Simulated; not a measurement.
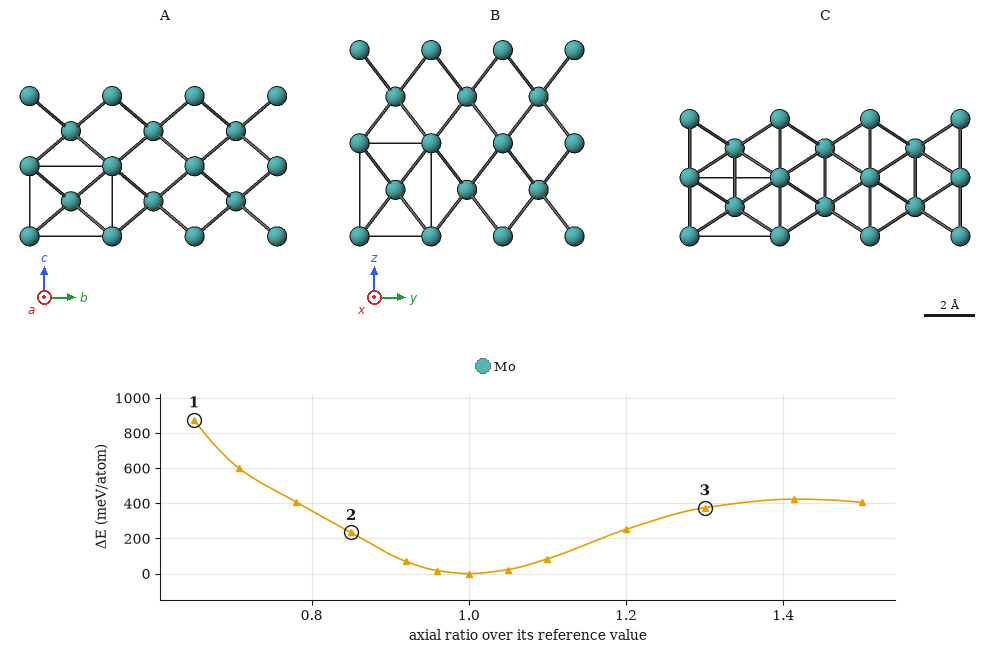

A scan of solid Mo (Im-3m): the ratio of the cell's length along z to its lengths across, counted as 1 for the reference, is changed at fixed volume (a tetragonal or Bain path), with the atoms kept at their fractional coordinates. x, y and z are the Cartesian axes of the input. The frames are shuffled; the numbered points of the plot belong to them. The picture is a ball-and-stick view of the conventional cell (2 times the calculation's cell), repeated 3 × 3 × 2 with one cell outlined, seen along the a axis. Lengths and directions refer to the drawn axes.

Method: DFT PBE, scalar-relativistic, plane waves, PAW. (plane-wave cutoff 420 eV; k-point mesh 30 × 30 × 30; occupations gaussian; smearing width 0.15 eV; no spin polarisation). Energies (free energies at the smearing named) are counted from the relaxed crystal.

Q: Which frame belongs to which numbered point?

A: Point 1 is frame C (the relative ratio 0.65, 875 meV/atom); 2 is frame A (the relative ratio 0.85, 234 meV/atom); 3 is frame B (the relative ratio 1.30, 375 meV/atom). Of the computed points the lowest is at the relative ratio 1.00, 0 meV/atom. A local maximum lies at 1.414 (424 meV/atom). The end points stand at 875 meV/atom (0.65) and 405 meV/atom (1.50). The distortion takes the space group from Im-3m to I4/mmm, except for Fm-3m at 1.414. At the relative ratio 1.50 the cell of the drawing goes a 3.160 → 2.761 Å, b 3.160 → 2.761 Å, c 3.160 → 4.141 Å.

Timing: 13 of the runs behind this (PBE single point) needed 4.3 to 13 s of wall time each (median 8.9 s), on one thread of Intel Xeon 6975P-C (Granite Rapids). Launch command: `dft run input.yaml --threads 1 --pin off --max-ram 2560MiB --backend cpu --events-out ev --progress --plain --runs-dir out`. The hosts were shared, and the program was a development build.
